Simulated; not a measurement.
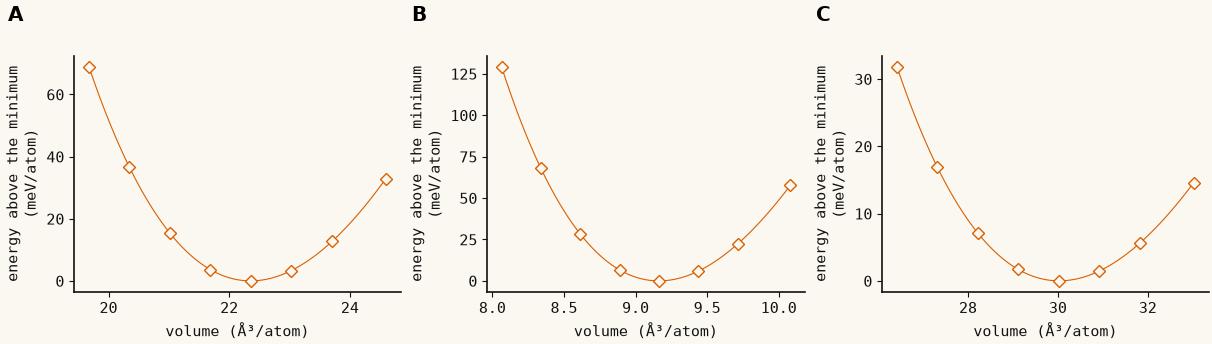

Each panel shows the energy above the minimum against volume for one of these solids: Ca₃GeN, Pm-3m (No. 221); Co₂N, Pnnm (No. 58); K₃AuO, Pm-3m (No. 221).

Calculation: third-order Birch-Murnaghan fit to density functional energies at scaled volumes of the given relaxed cell, shape and atoms relaxed at each volume (as far as symmetry leaves them free); energies count from the fitted minimum; plane waves with PAW datasets, Γ-centred k mesh. Level: PBE, no spin polarisation.

Which panel belongs to which solid?

Answer. A is Ca₃GeN (energy above the minimum from 0.0 meV/atom to 68.9 meV/atom, V0 22.36 Å³/atom, B0 55.3 GPa); B is Co₂N (energy above the minimum from 0.0 meV/atom to 129.2 meV/atom, V0 9.163 Å³/atom, B0 243 GPa); C is K₃AuO (energy above the minimum from 0.0 meV/atom to 31.8 meV/atom, V0 30.03 Å³/atom, B0 18.6 GPa).

For Ca₃GeN, limits of the calculation: no spin polarisation, a magnetic state may lie lower.

For Co₂N, limits of the calculation: no spin polarisation, a magnetic state may lie lower.

For K₃AuO, limits of the calculation: a crossing between the sampled k points may be missed.

Wall-clock times, where recorded: PBE single point (14 runs, 5 atoms), 5.8 to 11 s each; PBE cell relaxation (3 runs, 5 to 6 atoms), 27 s to 2.6 min each; PBE fixed-volume relaxation (7 runs, 6 atoms), 98 s to 2.7 min each. They ran on one thread (processor not recorded). Each time covers all that its run computed. The program was a development build.
